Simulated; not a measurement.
System: Li₂S, space group Fm-3m (No. 225).

The given structure:
```
CELL_PARAMETERS angstrom
0.00000 2.51742 2.51742
2.51742 0.00000 2.51742
2.51742 2.51742 0.00000
ATOMIC_POSITIONS crystal
Li 0.25000 0.25000 0.25000
Li 0.75000 0.75000 0.75000
S 0.00000 0.00000 0.00000
```

How it was computed, with an electronic-structure code: optical phonons of an insulator on the approach to the zone centre along x, y and z with the field of polar modes, imaginary frequencies are negative; plane waves with PAW datasets. Level: LDA, no spin polarisation.

```tsv
setting	value
wave cutoff	420 eV
k mesh	8×8×8
occupations	fixed
pressure	25 GPa
```

Predict the polar optical modes, transverse and longitudinal, approaching the zone centre along x.

The transverse (TO, twofold) lines lie at 561.8 and the longitudinal (LO) ones at 634.9 cm⁻¹, the same along x, y and z by the cubic symmetry.

```csv
at,frequency (cm⁻¹),degeneracy,dipole strength ((D/Å)²/amu)
x,561.8,2,11.5
x,577.9,3,0
x,634.9,1,5.76
```

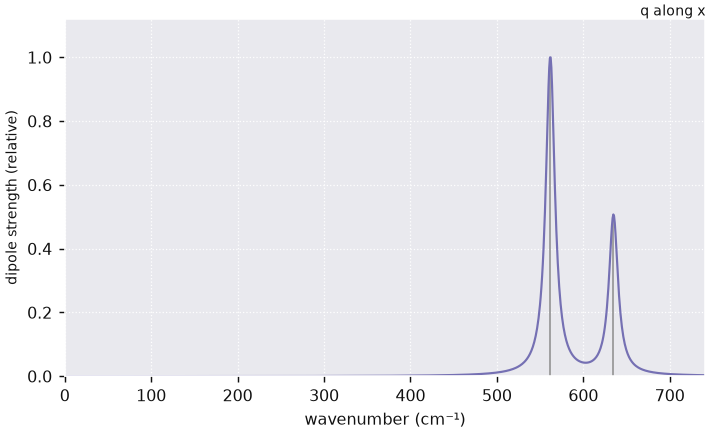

Lines are broadened by Lorentzians of 13 cm⁻¹ full width; the spectrum is scaled to its strongest line.

Timing: the LDA phonon run behind this needed 37 s of wall time on one thread (processor not recorded). Command: `dft run input.yaml --threads 1 --pin off --max-ram 1228MiB --backend cpu --events-out ev --progress --plain --runs-dir out`. The program was a development build.
